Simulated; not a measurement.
## Electronic structure of BeGa26As27 (cell with a defect) in real space

Input

```
crystal:
  lattice:
    - [-8.4050723877, -8.4050723877, 0.0]
    - [0.0, -8.4050723877, 8.4050723877]
    - [-8.4050723877, 0.0, 8.4050723877]
  atoms:
    - { symbol: Be, position: [0.6623009326, 0.013040273, -0.0034577997], spin: 0.2 }
    - { symbol: Ga, position: [0.3333333333, 0.0, 0.0] }
    - { symbol: Ga, position: [0.0, 0.0, 0.0] }
    - { symbol: Ga, position: [0.6666666667, 0.3333333333, 0.0] }
    - { symbol: Ga, position: [0.3333333333, 0.3333333333, 0.0] }
    - { symbol: Ga, position: [0.0, 0.3333333333, 0.0] }
    - { symbol: Ga, position: [0.6666666667, 0.6666666667, 0.0] }
    - { symbol: Ga, position: [0.3333333333, 0.6666666667, 0.0] }
    - { symbol: Ga, position: [0.0, 0.6666666667, 0.0] }
    - { symbol: Ga, position: [0.6666666667, 0.0, 0.3333333333] }
    - { symbol: Ga, position: [0.3333333333, 0.0, 0.3333333333] }
    - { symbol: Ga, position: [0.0, 0.0, 0.3333333333] }
    - { symbol: Ga, position: [0.6666666667, 0.3333333333, 0.3333333333] }
    - { symbol: Ga, position: [0.3333333333, 0.3333333333, 0.3333333333] }
    - { symbol: Ga, position: [0.0, 0.3333333333, 0.3333333333] }
    - { symbol: Ga, position: [0.6666666667, 0.6666666667, 0.3333333333] }
    - { symbol: Ga, position: [0.3333333333, 0.6666666667, 0.3333333333] }
    - { symbol: Ga, position: [1.0, 0.6666666667, 0.3333333333] }
    - { symbol: Ga, position: [0.6666666667, 0.0, 0.6666666667] }
    - { symbol: Ga, position: [0.3333333333, 0.0, 0.6666666667] }
    - { symbol: Ga, position: [0.0, 0.0, 0.6666666667] }
    - { symbol: Ga, position: [0.6666666667, 0.3333333333, 0.6666666667] }
    - { symbol: Ga, position: [0.3333333333, 0.3333333333, 0.6666666667] }
    - { symbol: Ga, position: [1.0, 0.3333333333, 0.6666666667] }
    - { symbol: Ga, position: [0.6666666667, 0.6666666667, 0.6666666667] }
    - { symbol: Ga, position: [0.3333333333, 0.6666666667, 0.6666666667] }
    - { symbol: Ga, position: [0.0, 0.6666666667, 0.6666666667] }
    - { symbol: As, position: [0.9166666667, 0.25, 0.25] }
    - { symbol: As, position: [0.5833333333, 0.25, 0.25] }
    - { symbol: As, position: [0.25, 0.25, 0.25] }
    - { symbol: As, position: [0.9166666667, 0.5833333333, 0.25] }
    - { symbol: As, position: [0.5833333333, 0.5833333333, 0.25] }
    - { symbol: As, position: [0.25, 0.5833333333, 0.25] }
    - { symbol: As, position: [0.9166666667, 0.9166666667, 0.25] }
    - { symbol: As, position: [0.58321198, 0.9216524103, 0.246744922], spin: 0.2 }
    - { symbol: As, position: [0.25, 0.9166666667, 0.25] }
    - { symbol: As, position: [0.9166666667, 0.25, 0.5833333333] }
    - { symbol: As, position: [0.5833333333, 0.25, 0.5833333333] }
    - { symbol: As, position: [0.25, 0.25, 0.5833333333] }
    - { symbol: As, position: [0.9166666667, 0.5833333333, 0.5833333333] }
    - { symbol: As, position: [0.5833333333, 0.5833333333, 0.5833333333] }
    - { symbol: As, position: [0.25, 0.5833333333, 0.5833333333] }
    - { symbol: As, position: [0.9166666667, 0.9166666667, 0.5833333333] }
    - { symbol: As, position: [0.5833333333, 0.9166666667, 0.5833333333] }
    - { symbol: As, position: [0.25, 0.9166666667, 0.5833333333] }
    - { symbol: As, position: [0.9166666667, 0.25, 0.9166666667] }
    - { symbol: As, position: [0.5921933908, 0.2357635974, 0.9199473896], spin: 0.2 }
    - { symbol: As, position: [0.25, 0.25, 0.9166666667] }
    - { symbol: As, position: [0.9166666667, 0.5833333333, 0.9166666667] }
    - { symbol: As, position: [0.5833333333, 0.5833333333, 0.9166666667] }
    - { symbol: As, position: [0.25, 0.5833333333, 0.9166666667] }
    - { symbol: As, position: [0.919957831, 0.9142337532, 0.9133389025], spin: 0.2 }
    - { symbol: As, position: [0.5735304904, 0.9307370963, 0.9059688933], spin: 0.2 }
    - { symbol: As, position: [0.25, 0.9166666667, 0.9166666667] }
  host:
    lattice:
      - [0.0, 2.8016907959, 2.8016907959]
      - [2.8016907959, 0.0, 2.8016907959]
      - [2.8016907959, 2.8016907959, 0.0]
    atoms:
      - { symbol: Ga, position: [0.0, 0.0, 0.0] }
      - { symbol: As, position: [0.75, 0.75, 0.75] }
basis:
  ecutwfc: 420
  xc_grid: 2
kpoints:
  mp_grid: { grid: [2, 2, 2], shift: [0.0, 0.0, 0.0] }
hamiltonian:
  xc: lda
scf:
  occupations: { method: gaussian, width: 0.02 }
output:
  forces: true
  stress: false
  eigenvalues: true
  populations: true
  charged_corrections:
    defect_position: [0.66666667, 0.0, 0.0]
    epsilon: [[15.8256, 0.0, 0.0], [0.0, 15.8256, 0.0], [0.0, 0.0, 15.8256]]
  write_density: true
  write_potential: true
  elf: true
  volumetric_format: npy
magnetization:
  spin_polarized: true
relax:
  adjacent_minimum: "off"
  f_tol: 0.025
  max_steps: 45
```

Launched as:

```sh
dft run input.yaml --threads 8 --pin off --max-ram 20480MiB --backend cpu --events-out ev --progress --plain --runs-dir out
```

The fields are those of the relaxed geometry.

The program warned that a starting moment wasn't kept; spin-polarised, but the moments vanished.

Level of theory: DFT LDA, scalar-relativistic, plane waves, PAW.

Core electrons are frozen (PAW), and the valence fields are smoothed inside the atomic spheres.

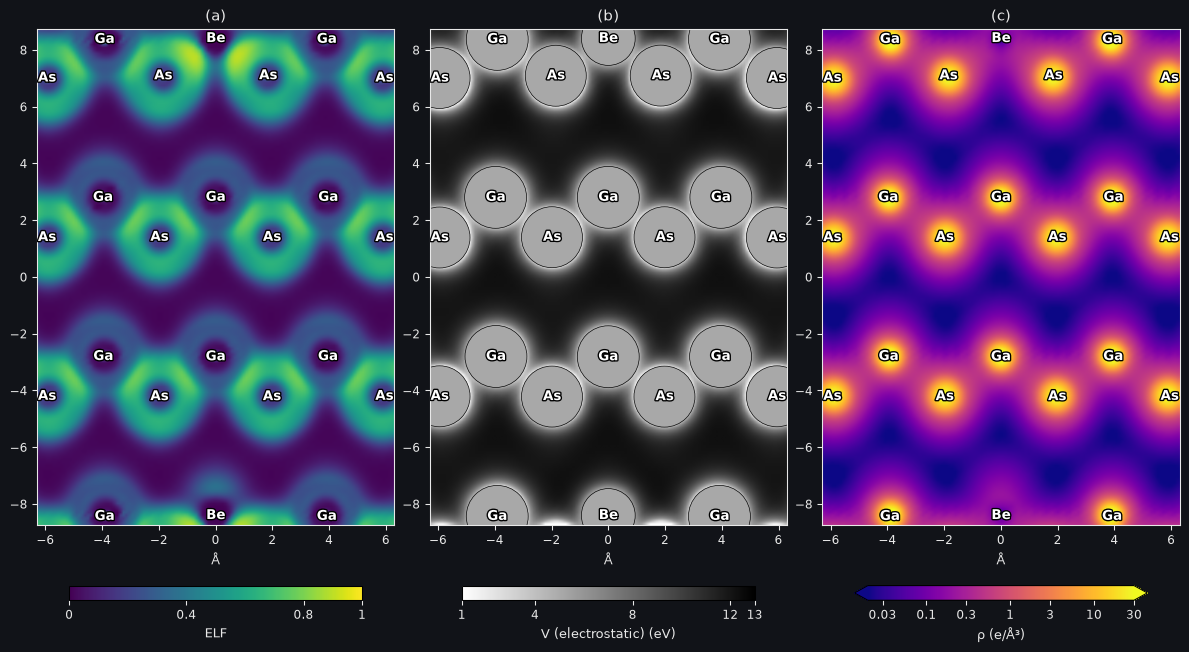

Figure 1. (a) ELF; (b) electrostatic potential energy of an electron; (c) valence charge density (pseudo) on the (101̄) plane of the calculation cell. Grey discs cover the atomic cores in the potential map.

Question: Read the bonding off the picture.

Answer:
- The section cuts through Be, Ga and As sites.
- Be–As (2.26 Å): the density is about 0.52 e/Å³ at the midpoint; the ELF peaks at about 0.90 between the atoms.
- Ga–As (2.43 Å): ρ at the midpoint is about 0.5 e/Å³; the ELF peaks at about 0.75 between the atoms.
- Between the atoms the lowest density in this plane is 0.02 e/Å³.
- The features right at Ga lie inside the PAW spheres, where the map follows smoothed inner orbitals and isn't to be read closely.
- Outside the cores the potential energy rises away from the atoms and is highest about 2.4 Å from the nearest atoms; its zero is arbitrary.

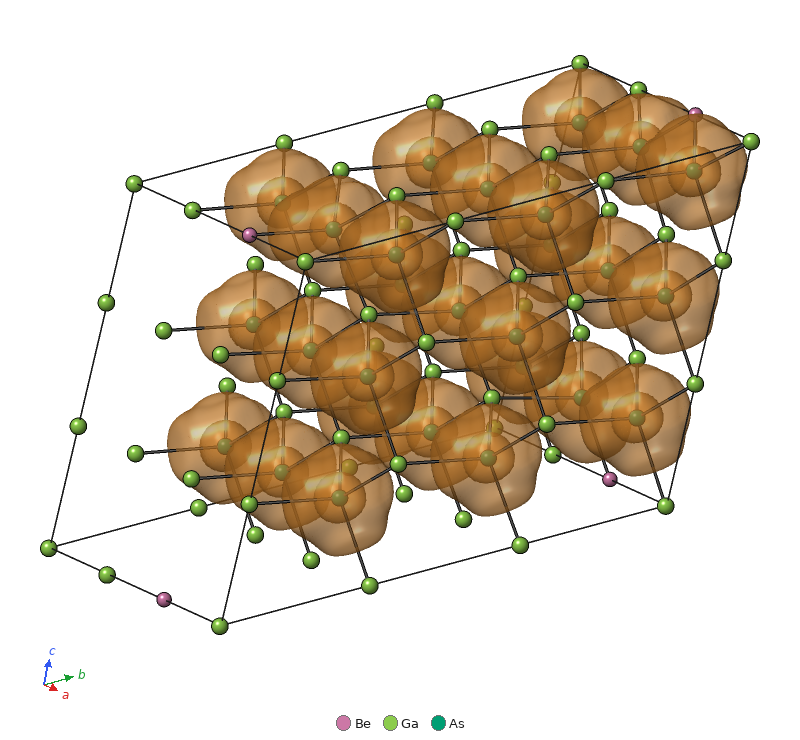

Figure 2. Isosurface of the electron localisation function at 0.55 (orange), seen slightly off an axis. Only the valence region is drawn (cores and ρ < 0.01 e/Å³ removed). Sticks mark near contacts.

Question: Describe the localisation domains.

Answer: The ELF exceeds this value in 27 regions on As in which the atom's valence shell and bonds are merged, counted in one cell of 54 atoms. Regions shared between cells count once.

Question: Does the calculation give a band gap?

Answer: It has no gap at the Fermi level at this level of theory.

Cost: the LDA relaxation behind this (54 atoms in its input) took 18 min (wall time) on 8 threads of Intel Xeon at 2.5 GHz (Skylake/Cascade Lake), with a peak memory of 15 GiB. The machine was shared, and the program was a development build.
